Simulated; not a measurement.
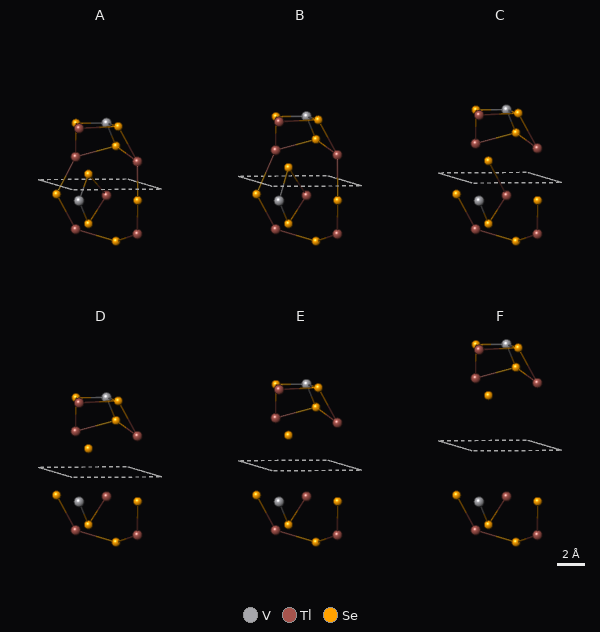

Frames of a one-coordinate scan of a crystal of Tl3VSe4 (I-43m). The picture is a ball-and-stick view of the layers on both sides of the dashed plane, seen from the side, nearly along that plane.

All numbers below come from an electronic-structure code, DFT PBE+D3(BJ), scalar-relativistic, plane waves, PAW. (plane-wave cutoff 420 eV; k-point mesh 4 × 4 × 3; occupations gaussian; smearing width 0.05 eV; no spin polarisation). Energies (free energies at the smearing named) are counted from the relaxed crystal.

**What is being scanned?**

The crystal is pulled apart rigidly along the normal of the (0 1 1) plane of the conventional cell, at a cut between a plane of Se/Tl/V below and one of Se above, 1.87 Å apart. In the frames the opening is 0.00 Å (A), 0.50 Å (B), 1.00 Å (C), 2.00 Å (D), 3.00 Å (E), 6.00 Å (F). One cut stands in each cell, which starts 10.9 Å high; nothing is relaxed, and the dashed outline marks the cut. Their energies are 0.000 J/m², 0.320 J/m², 0.801 J/m², 1.468 J/m², 1.733 J/m², 1.873 J/m².

Time and hardware: 6 of the runs behind this (PBE+D3(BJ) single point; inputs of 16 atoms) took 40 s to 2.3 min of wall time each (median 90 s), on 2 threads of Arm Neoverse V2. The hosts were shared, and the program was a development build.
